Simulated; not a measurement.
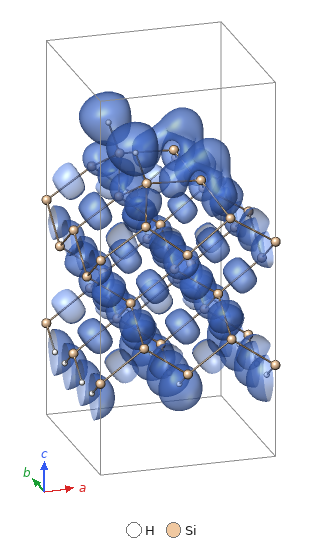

*Si14H5 (slab). Isosurface of the electron localisation function at 0.75 (blue), seen at an oblique angle. Core shells and regions of very low density are left out. Sticks mark near contacts.*

Relaxed with some atoms or directions held in place (force components of up to 0.4 eV/Å remain); the program warned that a starting moment wasn't kept; spin-polarised, but the moments vanished.

Level of theory: DFT LDA, scalar-relativistic, plane waves, PAW.

Input

```
crystal:
  lattice:
    - [7.6395369087, 0.0, 0.0]
    - [0.0, 3.8197684544, 0.0]
    - [0.0, 0.0, 28.06327853]
  atoms:
    - { symbol: H, position: [0.5, 0.6815029459, 0.30288692] }
    - { symbol: H, position: [0.5, 0.3184970541, 0.30288692] }
    - { symbol: H, position: [0.0, 0.3184970541, 0.30288692] }
    - { symbol: H, position: [0.0, 0.6815029459, 0.30288692] }
    - { symbol: Si, position: [0.5, 0.0, 0.3335435662] }
    - { symbol: Si, position: [0.0, 0.0, 0.3335435662] }
    - { symbol: Si, position: [0.75, 0.0, 0.3816666708] }
    - { symbol: Si, position: [0.25, 0.0, 0.3816666708] }
    - { symbol: Si, position: [0.75, 0.5, 0.4297897754] }
    - { symbol: Si, position: [0.25, 0.5, 0.4297897754] }
    - { symbol: Si, position: [-0.0007496382, 0.5, 0.4801942665] }
    - { symbol: Si, position: [0.5003481639, 0.5, 0.4756298834] }
    - { symbol: Si, position: [0.00265467, 0.0, 0.5300082959] }
    - { symbol: Si, position: [0.4907053528, 0.0, 0.5221800762] }
    - { symbol: Si, position: [0.2609936836, 0.0, 0.5767866317] }
    - { symbol: Si, position: [0.7387060042, 0.0, 0.5747287256] }
    - { symbol: Si, position: [0.3098414888, 0.5, 0.6251697344] }
    - { symbol: Si, position: [0.5930632873, 0.5, 0.5992402701] }
    - { symbol: H, position: [0.3098414888, 0.5, 0.6757696669], spin: 1.0 }
basis:
  ecutwfc: 420
kpoints:
  mp_grid: { grid: [4, 8, 1] }
hamiltonian:
  xc: lda
scf:
  occupations: { method: gaussian, width: 0.05 }
output:
  forces: true
  eigenvalues: true
  populations: true
  write_density: true
  write_potential: true
  elf: true
  volumetric_format: npy
magnetization:
  spin_polarized: true
relax:
  adjacent_minimum: "off"
  f_tol: 0.03
  max_steps: 70
  constraints: [{ sites: [0, 1, 2, 3, 4, 5, 6, 7, 8, 9] }]
efield:
  axis: 3
  dipole_correction: true
```

Command:

```sh
dft run input.yaml --threads 2 --pin off --max-ram 5120MiB --backend cpu --events-out ev --progress --plain --runs-dir out
```

The fields are those of the run's last geometry, not of the input's.

### What do the ELF domains correspond to?

The surface consists of 22 regions between bonded Si–Si atoms, five regions around hydrogen nuclei and one region on Si in which the atom's valence shell and bonds are merged, counted in one cell of 19 atoms. Counts are for one cell; the picture repeats the cell along the surface. Profiles from the grid: Si–H (1.49 Å): the ELF climbs to about 1 towards the hydrogen, as it does in any bond to H; an ordinary covalent bond to hydrogen. Si–Si (2.31 Å): the ELF peaks at about 0.95 between the atoms.

### Does the calculation make it a metal, or give it a gap?

It is gapless in this calculation (a metal or semimetal).
